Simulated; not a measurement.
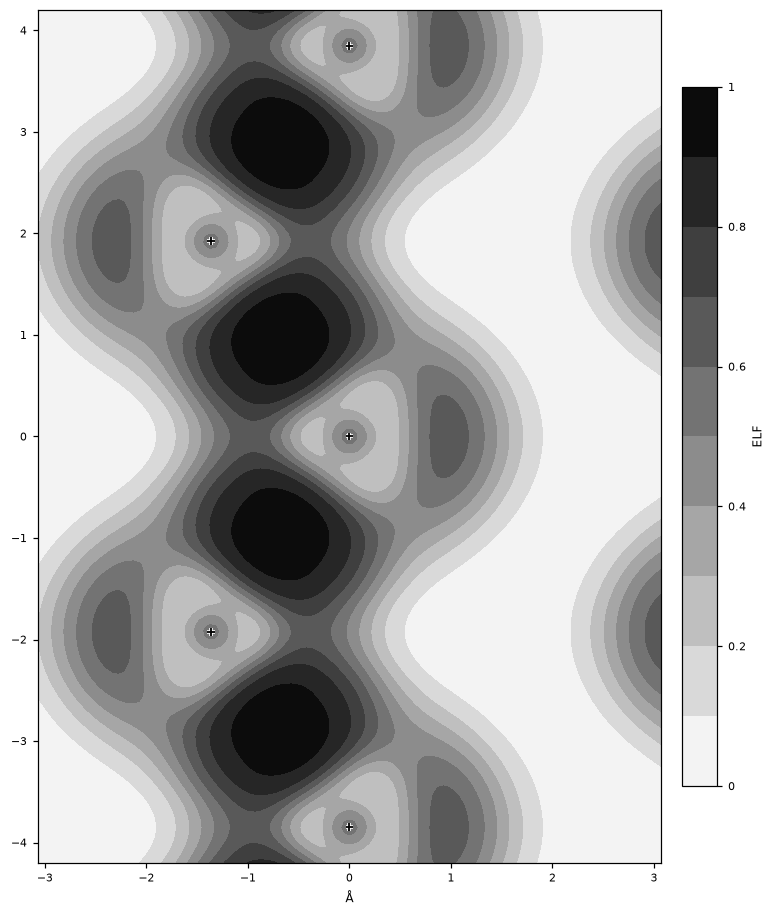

The electron localisation function on a plane through atoms (crosses mark nuclei in the plane).

Computed with an electronic-structure code, Kohn-Sham DFT of a periodic cell, PBE, built-in PAW.

Candidates:
A. ZnSe, a = 5.67 Å, b = 5.67 Å, c = 5.67 Å, α = 90.00°, β = 90.00°, γ = 90.00°. Space group F-43m; computed pressure about 2 GPa in this cell.
B. Si, a = 5.44 Å, b = 5.44 Å, c = 5.44 Å, α = 90.00°, β = 90.00°, γ = 90.00°. Space group Fd-3m; a cell that goes back to a database of computed crystals (as listed there, or changed since), not necessarily the ambient phase.
C. C, a = 3.57 Å, b = 3.57 Å, c = 3.57 Å, α = 90.00°, β = 90.00°, γ = 90.00°. Space group Fd-3m.

Which candidate gave the map?

Candidate B: Si on the (110) plane of the conventional cell, which holds Si. Si–Si (2.36 Å): the ELF peaks at about 0.95 between the atoms, as expected for a covalent bond.

Run times: 3 timed runs behind this (PBE single point; inputs of 2 atoms) needed 0.8 to 2 s of wall time each, on 2 threads of Intel Xeon at 2.7 GHz. The hosts were shared, and the program was a development build.
